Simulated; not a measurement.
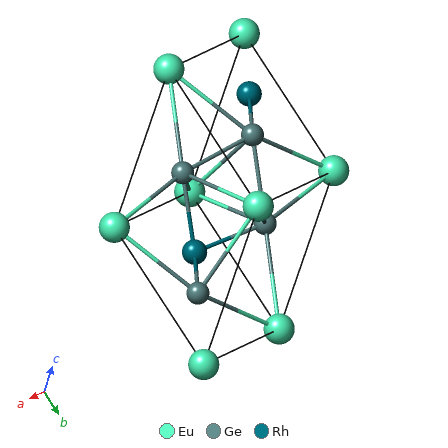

System: EuGe₃Rh, space group I4mm (No. 107). The picture shows the cell.

The given structure:
```
CELL_PARAMETERS angstrom
-2.23162 2.23162 5.09801
2.23162 -2.23162 5.09801
2.23162 2.23162 -5.09801
ATOMIC_POSITIONS crystal
Eu 0.99982 0.99982 0.00000
Ge 0.24519 0.74519 0.50000
Ge 0.74519 0.24519 0.50000
Ge 0.58651 0.58651 0.00000
Rh 0.34910 0.34910 0.00000
```

Method: plane-wave density functional theory, PAW datasets, Gaussian smearing 0.05 eV: magnetic starts at the geometry given; energies counted from the first row's state on a like mesh; signs (u up, d down) over the magnetic atoms in order. Level: PBE+U, collinear spin. Hubbard U_eff: Eu 6 eV.

- PAW set: soft_2
- wave cutoff: 420 eV
- k mesh of first row: 8×8×8

Key: 1 = ferromagnetic (signs u); 2 = no spin polarisation; 3 = small parallel starting moments (signs u).

Predict the energy relative to the first start of each magnetic start.

Among these starts the lowest are no. 1 and no. 3, which are equal within what the calculation resolves; no. 2 is 1614 meV/atom higher.

| magnetic start | energy relative to the first start (meV/atom) | largest moment (μB) | pressure (GPa) |
| --- | --- | --- | --- |
| no. 1 | 0 | 6.908 | 0.00 |
| no. 2 | 1614 | 0.000 | −3.42 |
| no. 3 | 0 | 6.908 | 0.00 |

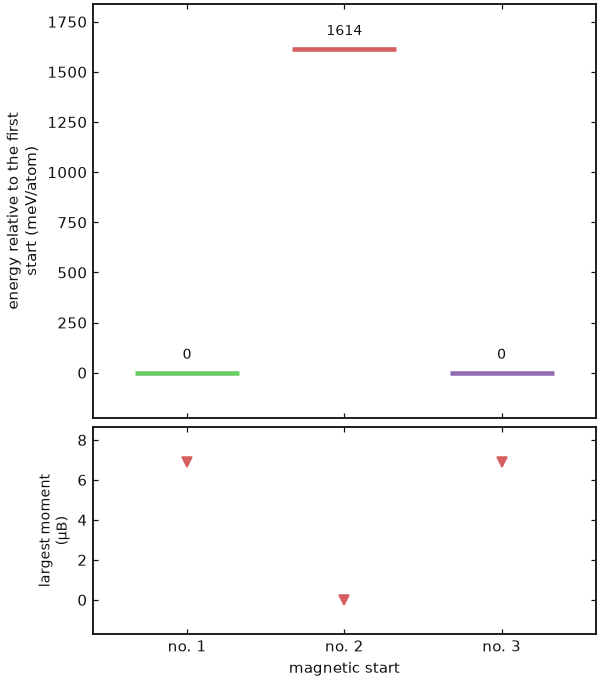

Wall-clock times with 5 atoms in the input, where recorded: PBE+U single point (2 runs), 17 to 21 s each; PBE+U fixed-volume relaxation, 77 s. They ran on 4 threads of Arm Neoverse V2. Launch command: `dft run input.yaml --threads 4 --pin off --max-ram 7168MiB --backend cpu --events-out ev --progress --plain --runs-dir out`. This isn't a like-for-like benchmark. The hosts were shared with other jobs. The program was a development build.
